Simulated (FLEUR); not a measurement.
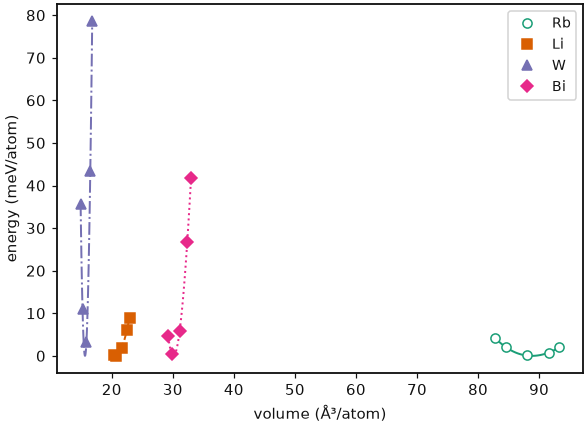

The plot gives the computed energy against volume, with one curve for each element, for Bi, Li, Rb and W (all in space group Im-3m (No. 229)).

Calculation (FLEUR MaX-R8.1 (later development tree)): all-electron LAPW DFT, no spin polarisation; energies at scaled volumes of the given cell, shape and fractions fixed, counted from the fit's minimum, third-order Birch-Murnaghan fit. Level: AM05.

occupations Fermi–Dirac; smearing width 0.05 eV; potentials all electron.

Settings that differ: Rb: k mesh 7×7×7; Li: k mesh 11×11×11; W: k mesh 12×12×12; Bi: k mesh 9×9×9.

Order the curves by fitted equilibrium volume, smallest first.

Answer. W 15.619, Li 20.627, Bi 30.099, Rb 88.812 Å³/atom.

Order the curves by fitted bulk modulus, smallest first.

Answer. Rb 3.0, Li 13.2, Bi 58.3, W 318.1 GPa.

Caveats: spin-orbit coupling left out, heavy elements (Bi).
